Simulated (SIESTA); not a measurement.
# CdS: 7 runs along one coordinate

System: CdS (F-43m, 2 atoms in the cell).
Method: Kohn-Sham DFT of a periodic cell, LDA, PseudoDojo 0.4 standard, converted to PSML, no spin polarisation (SIESTA 5.4.2).

The 7 runs differ only in the geometry, by an even scaling of the cell at fixed fractional positions. The structure derives from an entry of the Crystallography Open Database.

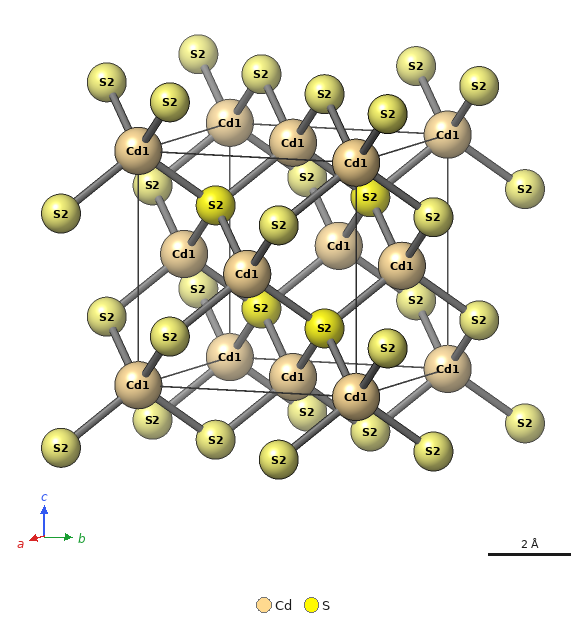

Figure 1. The structure of run 4 (ball-and-stick view of the cell 4 times as large as that of the calculation, set on its symmetry axes, seen slightly off an axis; neighbours outside the cell are drawn fainter; atoms are numbered from 1 in the order of the input). An atom can appear more than once, as a periodic image.

## Input of run 4
```
SystemName                      Hawleyite
SystemLabel                     CdS
NumberOfSpecies                 2
NumberOfAtoms                   2
%block ChemicalSpeciesLabel
  1  48 Cd
  2  16 S
%endblock ChemicalSpeciesLabel

LatticeConstant                 1.0 Ang
%block LatticeVectors
     0.0000000000     2.9165000000     2.9165000000
     2.9165000000     0.0000000000     2.9165000000
     2.9165000000     2.9165000000     0.0000000000
%endblock LatticeVectors
AtomicCoordinatesFormat         Fractional
%block AtomicCoordinatesAndAtomicSpecies
     0.0000000000     0.0000000000     0.0000000000  1  Cd
     0.7500000000     0.7500000000     0.7500000000  2  S
%endblock AtomicCoordinatesAndAtomicSpecies

%block kgrid.MonkhorstPack
    8   0   0  0.0
    0   8   0  0.0
    0   0   8  0.0
%endblock kgrid.MonkhorstPack
XC.Functional                   LDA
XC.Authors                      PW92
PAO.BasisSize                   DZP
PAO.EnergyShift                 0.003 Ry
Mesh.Cutoff                     800 Ry
OccupationFunction              FD
ElectronicTemperature           0.05 eV
MaxSCFIterations                120
SCF.MustConverge                false
SCF.Mixer.Method                Pulay
SCF.Mixer.Weight                0.25
SCF.Mixer.History               8
SCF.DM.Tolerance                5.0e-05
SCF.H.Tolerance                 1.0e-03 eV
WriteForces                     true
Charge.Mulliken                 end
%block PAO.Basis
  Cd 5
  n=4 0 2
    2.630 0.000
  n=5 0 2
    7.445 0.000
  n=4 1 2
    2.973 0.000
  n=5 1 1
    7.445
  n=4 2 2
    4.594 0.000
%endblock PAO.Basis
```

Command:
```bash
siesta CdS.fdf > CdS.out 2>&1
```

Lattice vectors (Å) and fractional positions of run 4:
```
   0.000000    2.916500    2.916500
   2.916500    0.000000    2.916500
   2.916500    2.916500    0.000000
Cd  0.000000  0.000000  0.000000
S   0.750000  0.750000  0.750000
```

Run 5 differs from it as follows:
```diff
-     0.0000000000     2.9165000000     2.9165000000
-     2.9165000000     0.0000000000     2.9165000000
-     2.9165000000     2.9165000000     0.0000000000
+     0.0000000000     2.9358151324     2.9358151324
+     2.9358151324     0.0000000000     2.9358151324
+     2.9358151324     2.9358151324     0.0000000000
```

## Results, with one run withheld

```tsv
run	volume per atom (Å³)	free energy per atom, from the lowest run given (meV)	pressure (GPa)	gap on the mesh (eV)
1	23.319	4.17	2.18	1.29
2	23.815	0.00	0.55	1.23
3	24.312	0.59	−0.89	1.17
4	24.808	5.40	−2.17	1.12
5	25.304	?	?	?
6	25.800	25.81	−4.34	1.01
7	26.296	40.70	−5.25	0.96
```

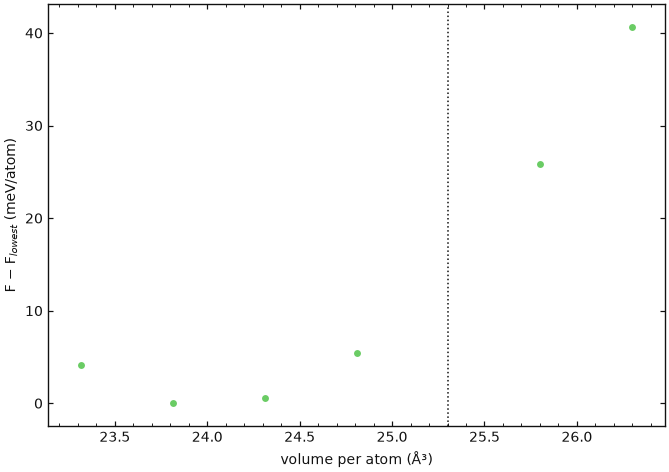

Figure 2. Free energy per atom of the runs given; the dotted line marks run 5.

What should run 5 give?

A cubic polynomial in V^(−2/3) (the Birch–Murnaghan form), fitted to the 6 runs given, misses them by at most 0.01 meV per atom. With x = V^(−2/3) − 0.11794 Å⁻², it reads F = 3.8799 − 3693.1 x + 8.113e+05 x² + 2.044e+06 x³ (meV per atom). At run 5 it gives 13.93 meV per atom, and the run itself gives 13.94. The slope of the fit gives a pressure −dF/dV of −3.32 GPa there, and the run prints −3.32 GPa. The fit has its minimum at 23.997 Å³ per atom, where V d²F/dV² gives 70.7 GPa: the bulk modulus at this level, since symmetry fixes the shape and the positions. The gap on the mesh goes, without turning, from 1.29 eV in run 1 to 0.96 eV in run 7; run 5 has 1.06 eV. These are gaps of this functional on this mesh, which can miss the band edges; they aren't the measured gap.

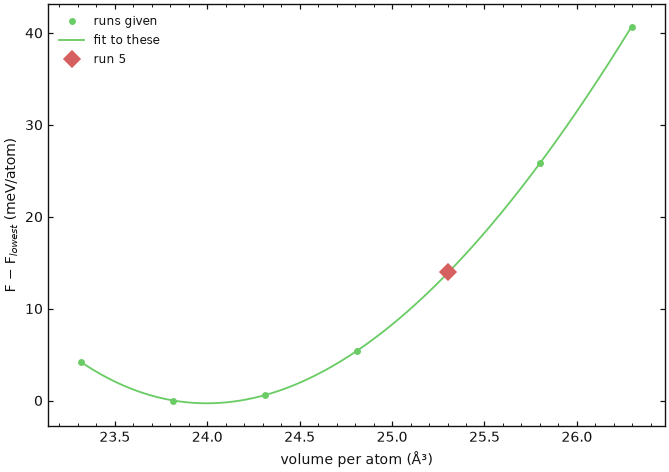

Figure 3. The fit and the withheld run.

## Some lines of the output (run 5)
```
[...]
outcell: Cell volume (Ang**3)        :     50.6076
stepf: Fermi-Dirac step function
siesta: Etot    =     -5069.387582
siesta: FreeEng =     -5069.387582
        iscf     Eharris(eV)        E_KS(eV)     FreeEng(eV)     dDmax    Ef(eV) dHmax(eV)
siesta: E_KS(eV) =            -5071.1913
siesta: E_KS - E_eggbox =     -5071.1913
siesta: Etot    =     -5071.191290
siesta: FreeEng =     -5071.191290
siesta:         Fermi =      -4.700686
siesta: Cell volume =         50.607643 Ang**3
    Orbital volume contribution        =           1.450925 eV
```

Notes: Points of doubt noted for this run: mulliken charges of long orbitals. With a small basis of atomic orbitals these values can differ much from converged plane-wave results.

Cost: 7 timed runs behind this (LDA single point; inputs of 2 atoms) needed 18 to 20 s of wall time each (median 18 s), on one thread of Arm Neoverse V2. Launch command of the longest: `siesta < CdS.fdf > CdS.out 2>&1`. The hosts were shared, so the times are rough.
